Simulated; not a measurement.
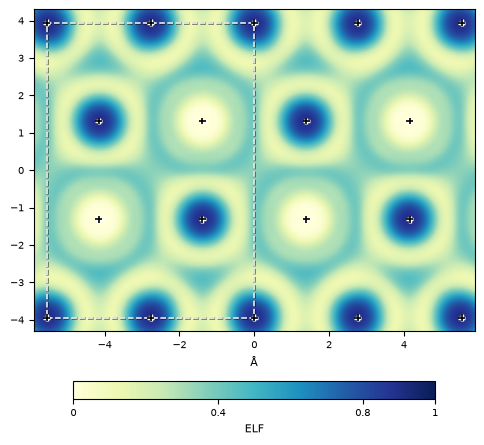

The ELF on a plane through atoms (crosses mark nuclei in the plane).

Theory: DFT r2SCAN, scalar-relativistic, plane waves, PAW.

Candidates:
A. Mn2Sn, a = 4.56 Å, b = 4.56 Å, c = 5.55 Å, α = 90.00°, β = 90.00°, γ = 120.00°. Space group P6₃/mmc; spin-polarised.
B. AlRu, a = 4.47 Å, b = 4.47 Å, c = 4.65 Å, α = 90.00°, β = 90.00°, γ = 120.00°. Space group R-3m; computed pressure about 4 GPa in this cell; computed without spin polarisation.

Q: Which candidate gave the map?

A: Candidate A: Mn2Sn on the (110) plane of the conventional cell, which holds Mn and Sn. Mn–Sn (2.63 Å): the ELF is about 0.35 at the midpoint. Mn–Mn (2.77 Å): the ELF is about 0.15 at the midpoint; no shared electron pair shows on this line.

Wall time of the runs: r2SCAN single point (2 atoms), 41 s; r2SCAN cell relaxation (6 atoms), 16 min. They ran on one thread of Intel Xeon at 2.7 GHz. This isn't a like-for-like benchmark. The hosts were shared with other jobs. The program was a development build.
